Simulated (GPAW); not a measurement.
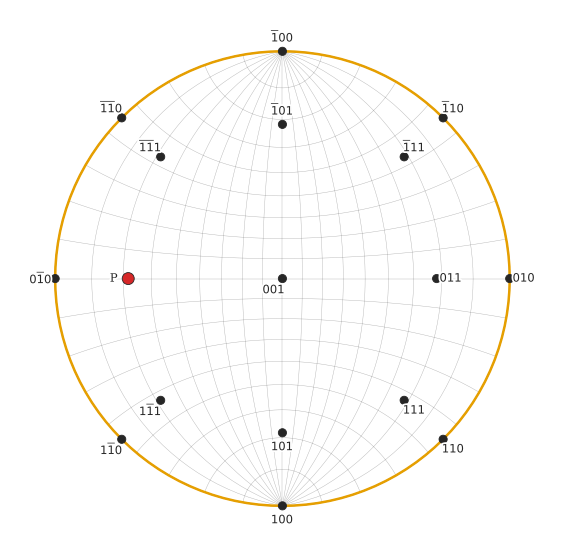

For TiO₂, an entry of the Crystallography Open Database, as set up for an electronic-structure calculation: stereographic projection of plane normals (upper hemisphere) centred on (0 0 1). Symmetry computed with spglib at a tolerance of 0.002 Å; standard conventional cell.

a = 3.784 Å, b = 3.784 Å, c = 9.515 Å, α = 90.00°, β = 90.00°, γ = 90.00°.

> Index the pole marked P.

P is (0 −1 1), 68.3° from the centre.

> Which zone does the coloured great circle trace?

The zone [0 0 1]: its poles satisfy l = 0.

> What is the angle between the normals of (−1 −1 0) and (0 1 0), and what are their d_hkl = 1/|g|?

135.0°; d = 2.676 Å and 3.784 Å.

Run time: a run of the PBE single point behind this (6 atoms in its input) took 4.4 min (wall time) on one thread of AMD EPYC 9R14 (Zen 4). The host was shared with other jobs.
